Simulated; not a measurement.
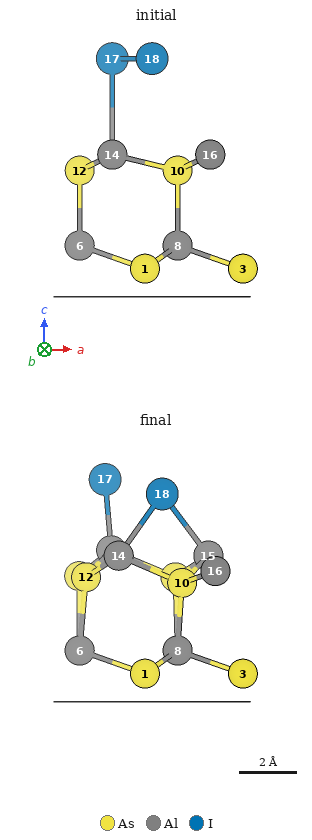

The structure of a slab of composition Al4As4I (cut from the F-43m phase) before (top) and after (bottom) a constrained relaxation, at one scale.

Style: ball-and-stick. Shown: the cell of the calculation, outlined in the plane, without the vacuum (origin shifted), along the b axis.

Case: 1 I2 a cell, flat, over a top Al site. The slab is the (1 1 1) face of AlAs with I2 on it. 8 atoms are held fixed.

Method: DFT PBE+D3(BJ), scalar-relativistic, plane waves, PAW.

The input:
```yaml
crystal:
  lattice:
    - [8.0103882425, 0.0, 0.0]
    - [-4.0051941213, 6.9371997122, 0.0]
    - [0.0, 0.0, 22.0877841325]
  atoms:
    - { symbol: As, position: [0.5, 0.0, 0.3621911529] }
    - { symbol: As, position: [0.5, 0.5, 0.3621911529] }
    - { symbol: As, position: [0.0, 0.0, 0.3621911529] }
    - { symbol: As, position: [0.0, 0.5, 0.3621911529] }
    - { symbol: Al, position: [0.1666666667, 0.8333333333, 0.3992051341] }
    - { symbol: Al, position: [0.1666666667, 0.3333333333, 0.3992051341] }
    - { symbol: Al, position: [0.6666666667, 0.8333333333, 0.3992051341] }
    - { symbol: Al, position: [0.6666666667, 0.3333333333, 0.3992051341] }
    - { symbol: As, position: [0.6666666667, 0.8333333333, 0.5194688981] }
    - { symbol: As, position: [0.6666666667, 0.3333333333, 0.5194688981] }
    - { symbol: As, position: [0.1666666667, 0.8333333333, 0.5194688981] }
    - { symbol: As, position: [0.1666666667, 0.3333333333, 0.5194688981] }
    - { symbol: Al, position: [0.3333333333, 0.6666666667, 0.5449369512] }
    - { symbol: Al, position: [0.3333333333, 0.1666666667, 0.5449369512] }
    - { symbol: Al, position: [0.8333333333, 0.6666666667, 0.5449369512] }
    - { symbol: Al, position: [0.8333333333, 0.1666666667, 0.5449369512] }
    - { symbol: I, position: [0.3333333333, 0.6666666667, 0.6988681912] }
    - { symbol: I, position: [0.5363905413, 0.471315847, 0.6988681912] }
basis:
  ecutwfc: 420
kpoints:
  mp_grid: { grid: [2, 2, 1] }
hamiltonian:
  xc: pbe
  dispersion: d3bj
scf:
  occupations: { method: gaussian, width: 0.05 }
output:
  forces: true
  eigenvalues: true
  write_density: true
  write_potential: true
  elf: true
  volumetric_format: npy
relax:
  adjacent_minimum: "off"
  f_tol: 0.04
  max_steps: 100
  constraints: [{ sites: [0, 1, 2, 3, 4, 5, 6, 7] }]
efield:
  axis: 3
  dipole_correction: true
  ramp_width: 0.04
```

Run as
```bash
dft run input.yaml --threads 4 --pin off --max-ram 10240MiB --backend cpu --events-out ev --progress --plain --runs-dir out
```

Q: Summarise the run.

A: The atom that moves furthest is I18 (1.32 Å at 35° to the normal (−c side)). By element the largest moves are I 1.32 Å, Al 0.54 Å, As 0.41 Å. The cell doesn't change. Among the contacts that change: I17–I18 2.764 → 4.063 Å, Al14–I18 4.024 → 2.857 Å, Al15–I18 3.993 → 2.848 Å, As10–I18 4.378 → 3.451 Å. New near contacts form, among them: Al14–I18 (4.02 → 2.86 Å), Al15–I18 (3.99 → 2.85 Å). Near contacts open, among them: I17–I18 (2.76 → 4.06 Å). Among the angles between lasting bonds that change: As9–Al13–As12 114.6° → 94.8°, Al14–As10–Al15 114.6° → 96.7°, As9–Al16–As12 114.6° → 132.3°. The energy falls by 2.659 eV per cell of the calculation in 10 geometry steps. The largest force component left free by the constraints goes from 1.3 to 0.028 eV/Å. The run took 3.6 min on 4 threads of Intel(R) Xeon(R) Platinum 8259CL CPU @ 2.50GHz (Skylake/Cascade Lake) (shared host), peak memory 2.8 GiB.

Limits of the set-up: the k-point mesh may be coarse for a cell with partly filled bands; the periodic images lie only 8.0 Å apart, so the values are limited by the cell's size.
